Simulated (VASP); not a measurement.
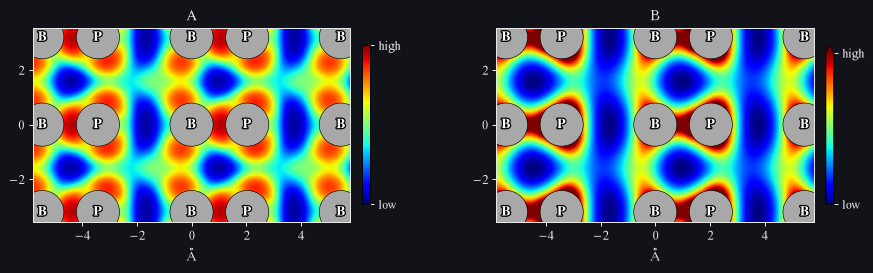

BP: 2 fields on the (11̄0) plane of the conventional cell, with unlabelled colour scales. Grey discs cover the atomic cores.

Space group P6₃mc; a cell that goes back to a database of computed crystals (as listed there, or changed since), not necessarily the ambient phase; computed pressure about −5 GPa in this cell.

Level of theory: VASP, Kohn-Sham DFT of a periodic cell, PBE, VASP PAW PBE potentials, recommended.

### The panels show electron localisation function and valence pseudo-density in some order. Assign them.

Panel A: electron localisation function. Panel B: valence pseudo-density. From the grid: B–P (2.04 Å): ρ at the midpoint is about 0.79 e/Å³; the ELF peaks at about 0.95 between the atoms; a shared electron pair.

The PBE single point behind this (4 atoms in its input) took 75 s (wall time) on one MPI rank of AMD EPYC 7R43 (Zen 3). The command was `mpirun -np 1 vasp_std > vasp.out`. The host was shared, so the time is rough.
